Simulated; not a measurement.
A series of calculations on TiAl3

**1. Relaxation**

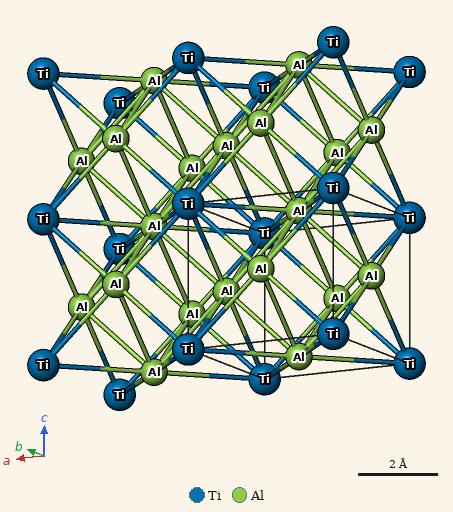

This is the input geometry for a relaxation of solid TiAl₃ (set up in P4/mmm). Style: ball-and-stick. Shown: the cell of the calculation, repeated 2 × 1 × 2 with one cell outlined, from a free direction.

Case: biaxial strain in the a-b plane of +6.0 %; c and atoms relaxed.

Level of theory: DFT r2SCAN, scalar-relativistic, plane waves, PAW.

Input file:
```yaml
crystal:
  lattice:
    - [4.193011525, 0.0, 0.0]
    - [0.0, 4.193011525, 0.0]
    - [0.0, 0.0, 3.813267085]
  atoms:
    - { symbol: Ti, position: [0.0, 0.0, 0.0] }
    - { symbol: Al, position: [0.5, 0.5, 0.0] }
    - { symbol: Al, position: [0.5, 0.0, 0.5] }
    - { symbol: Al, position: [0.0, 0.5, 0.5] }
basis:
  ecutwfc: 500
kpoints:
  mp_grid: { grid: [14, 14, 14] }
hamiltonian:
  xc: r2scan
scf:
  occupations: { method: gaussian, width: 0.1 }
output:
  forces: true
  stress: true
  eigenvalues: true
  write_density: true
  write_potential: true
  elf: true
  volumetric_format: npy
relax:
  adjacent_minimum: "off"
  f_tol: 0.008
  max_steps: 40
  cell: { stress_tol: 0.015, fix: [a, b, gamma] }
```

Run as
```bash
dft run input.yaml --threads 1 --pin off --max-ram 2560MiB --backend cpu --events-out ev --progress --plain --runs-dir out
```

Q: Where does the relaxation end?

A: No atom moves by more than 0.005 Å relative to the cell. The volume changes by −0.5 %, with a = b unchanged at 4.193 Å, c 3.813 → 3.795 Å (−0.5 %). Near-neighbour distances that change, for instance: Ti1–Al3 2.834 → 2.828 Å, Al2–Al3 2.834 → 2.828 Å. The space group stays P4/mmm (No. 123). The energy falls by 0.8 meV per cell of the calculation in 2 accepted moves (3 points after the start). All forces vanish by symmetry, so only the cell relaxes. Pressure: −7.41 GPa at the start and −6.98 GPa at the end. At 1 point the geometry stayed and the basis and grid were re-selected for the new cell (energy shift of 0.1 meV per cell of the calculation at most each time).

History of the run:

```csv
step,"E − E(0), meV/atom","pressure, GPa","volume, Å³/atom",note
0,0.00,-7.41,16.761,
1,-0.17,-6.77,16.644,
2,-0.21,-6.97,16.681,
3,-0.20,-6.98,16.681,"same geometry, new basis"
```

**2. Relaxation**

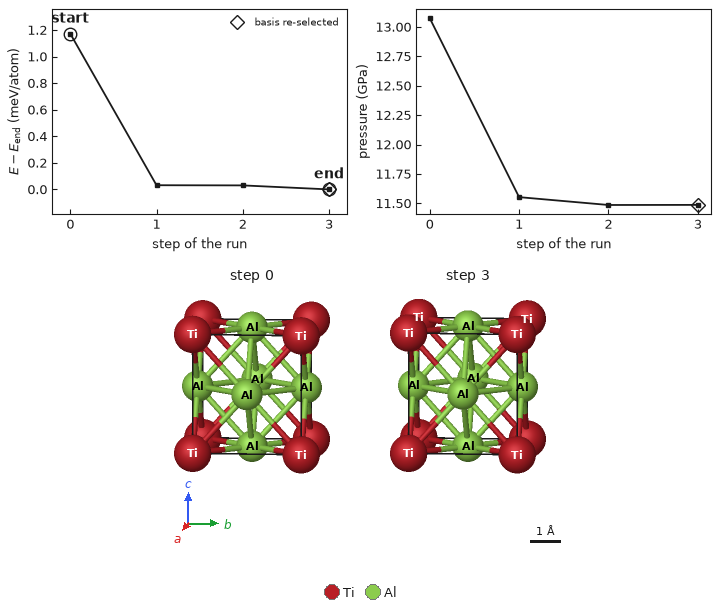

First and last geometry of a relaxation of crystalline TiAl3 (set up in P4/mmm), with the history of the run. A ball-and-stick model of the cell of the calculation, seen from a free direction.

Case: biaxial strain in the a-b plane of -6.0 %; c and atoms relaxed.

The calculation used DFT r2SCAN, scalar-relativistic, plane waves, PAW. Settings: plane-wave cutoff 500 eV; k-point mesh 14 × 14 × 14; occupations gaussian; smearing width 0.1 eV; no spin polarisation; cell relaxed at fixed a, b, gamma; force threshold 0.008 eV/Å; at most 40 steps.

**Did the run converge, and what did it change?**

It converged. The atoms keep their places relative to the cell (all moves are under 0.005 Å). The drawn cell changes as follows: a = b unchanged at 3.718 Å, c 4.098 → 4.145 Å (+1.1 %); the volume changes by +1.1 %. Near-neighbour distances that change, for instance: Al–Al 2.767 → 2.784 Å, Al–Ti 2.767 → 2.784 Å. The space group stays P4/mmm (No. 123). The energy falls by 1.2 meV per atom in 2 accepted moves (3 points after the start). All forces vanish by symmetry, so only the cell relaxes. Pressure: 13.08 GPa at the start and 11.49 GPa at the end. At 1 point the geometry stayed and the basis and grid were re-selected for the new cell (energy shift of less than 0.05 meV per atom at most each time). The run took 35 s on 1 thread of AMD EPYC 9R45 96-Core Processor (Zen 5), on a shared host, peak memory 0.76 GiB.

| step | E − E(0), meV/atom | pressure, GPa | volume, Å³/atom | note |
| --- | --- | --- | --- | --- |
| 0 | 0.00 | 13.08 | 14.165 |  |
| 1 | -1.14 | 11.55 | 14.320 |  |
| 2 | -1.14 | 11.49 | 14.327 |  |
| 3 | -1.17 | 11.49 | 14.327 | same geometry, new basis |

**3. A change**

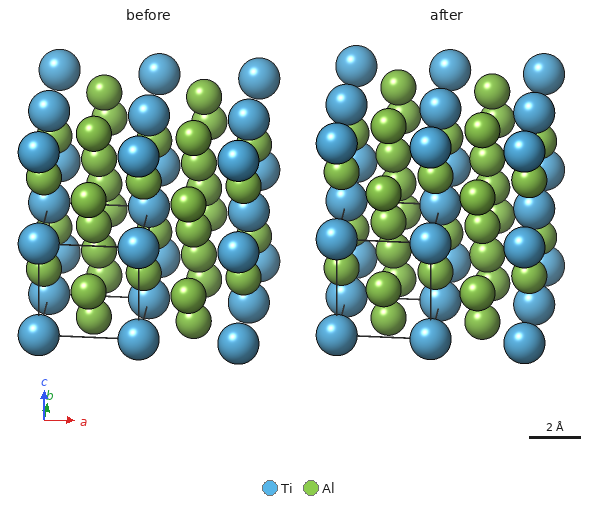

Left: crystalline TiAl$_{3}$ (set up in Pm-3m). Right: the same structure after one change, at the same scale. A spheres-only model of the cell of the calculation, repeated 2 × 2 × 2 with one cell outlined, seen from a free direction.

Computed with DFT r2SCAN, scalar-relativistic, plane waves, PAW. Settings: plane-wave cutoff 500 eV; k-point mesh 14 × 14 × 14; occupations gaussian; smearing width 0.1 eV; no spin polarisation.

### What was changed?

Biaxial strain in the a–b plane, −6.0 %, is applied. The c axis and the atoms are relaxed.

### What does the change do?

The energy rises by 91.9 meV per atom. Pressure: 0.0 GPa before, 11.5 GPa after. The principal stresses (compression positive) are 0.0 GPa along c and 17.2 GPa across it. The volume changes by −7.4 %, with a = b 3.956 → 3.718 Å (−6.0 %), c 3.956 → 4.145 Å (+4.8 %). No atom moves by more than 0.005 Å relative to the cell. Among the bonded contacts that change: Al–Ti 2.797 → 2.629 to 2.784 Å, Al–Al 2.797 → 2.629 to 2.784 Å. The space group (tolerance 0.01 Å) goes from Pm-3m (No. 221) to P4/mmm (No. 123).
